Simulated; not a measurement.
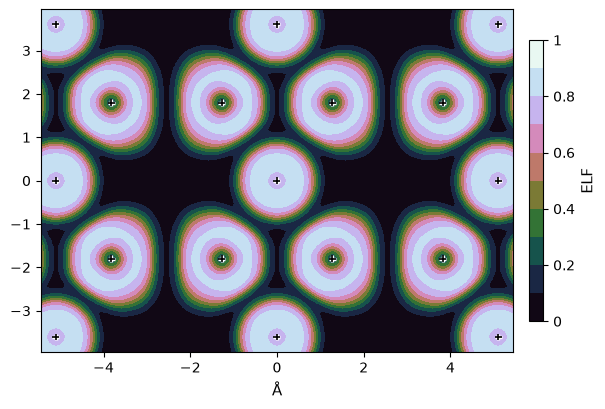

The electron localisation function on a plane through atoms (crosses mark nuclei in the plane).

These are results of DFT PBE, scalar-relativistic, plane waves, PAW, not measurements.

Candidates:
A. W, a = 9.00 Å, b = 9.00 Å, c = 9.00 Å, α = 60.00°, β = 60.00°, γ = 60.00°. Space group Im-3m; a cell that goes back to a database of computed crystals (as listed there, or changed since), not necessarily the ambient phase.
B. SiO$_{2}$, a = 5.10 Å, b = 5.10 Å, c = 8.63 Å, α = 90.00°, β = 90.00°, γ = 120.00°. Space group P6₃22; a cell that goes back to a database of computed crystals (as listed there, or changed since), not necessarily the ambient phase.
C. HfO$_{2}$, a = 5.10 Å, b = 5.10 Å, c = 5.10 Å, α = 90.00°, β = 90.00°, γ = 90.00°. Space group Fm-3m.

Which system is this?

Candidate C: HfO$_{2}$ on the (110) plane of the conventional cell, which holds Hf and O. Hf–O (2.21 Å): the ELF peaks at about 0.85 in the valence shell of O, 0.6 Å from its nucleus, and drops to about 0.15 between the two atoms; no shared electron pair shows on this line.

Wall-clock times: PBE cell relaxation (2 runs, 3 to 12 atoms), 1.2 to 62 s each on 2 to 4 threads; PBE single point (32 atoms), 34 s on 4 threads. They ran on AMD EPYC 9R45 (Zen 5) or Intel Xeon Platinum 8259CL (Skylake/Cascade Lake). The times give a sense of scale, and aren't a controlled comparison. The hosts were shared with other jobs. The program was a development build.
